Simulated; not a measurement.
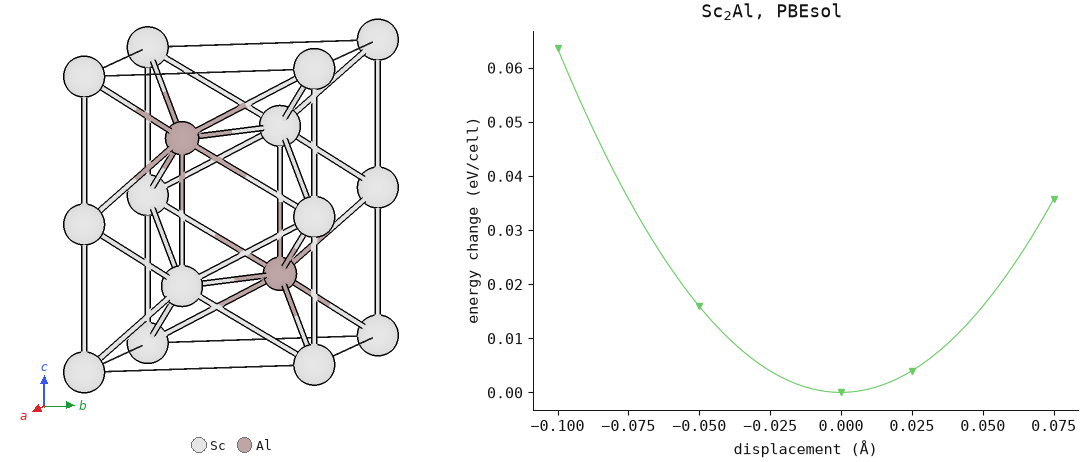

The picture above shows the energy change against displacement for Sc₂Al, space group P6_3/mmc (No. 194). The cell is drawn beside the plot.

Starting cell:
```
CELL_PARAMETERS angstrom
4.85090 0.00000 0.00000
-2.42545 4.20100 0.00000
0.00000 0.00000 6.08545
ATOMIC_POSITIONS crystal
Sc 0.00000 0.00000 0.00000
Sc 0.00000 0.00000 0.50000
Sc 0.33333 0.66667 0.75000
Sc 0.66667 0.33333 0.25000
Al 0.33333 0.66667 0.25000
Al 0.66667 0.33333 0.75000
```

Calculation: all atoms of one element of a crystal moved along a line, all else fixed, by plane-wave density functional theory with PAW datasets, free energies less that of the undisturbed cell, pressure positive in compression; scalar-relativistic. Level: PBEsol, no spin polarisation.

```
       setting                                      value
   wave cutoff                                     420 eV
        k mesh                                    12×12×8
   occupations                                   Gaussian
smearing width                                    0.15 eV
       k shift                     (0, 0, 0) (mesh steps)
         start                                    relaxed
 moved element                                         Sc
     direction  (-0.5, -0.866, 0) (Cartesian unit vector)
```

From this curve and the settings, what does the calculation give for the force along the direction (sum over moved atoms) and pressure at the same points?

The force along the direction (sum over moved atoms) falls from 1.28 eV/Å at displacement −0.100 Å to −0.95 eV/Å at 0.075 Å, and changes sign near 0.000 Å. The pressure goes from 0.214 GPa at displacement −0.100 Å to 0.127 GPa at 0.075 Å, not monotonically, with a low of 0.014 GPa at 0.000 Å.

| displacement (Å) | force along the direction (sum over moved atoms) (eV/Å) | pressure (GPa) |
| --- | --- | --- |
| −0.100 | 1.28 | 0.214 |
| −0.050 | 0.63 | 0.064 |
| 0.000 | 0.00 | 0.014 |
| 0.025 | −0.32 | 0.026 |
| 0.075 | −0.95 | 0.127 |

Cost: 5 of the runs behind this (PBEsol single point; inputs of 6 atoms) took 28 s to 1.7 min of wall time each (median 74 s), on one thread of Arm Neoverse V2. Launch command: `dft run input.yaml --threads 1 --pin off --max-ram 2560MiB --backend cpu --events-out ev --progress --plain --runs-dir out`. The hosts were shared, and the program was a development build.
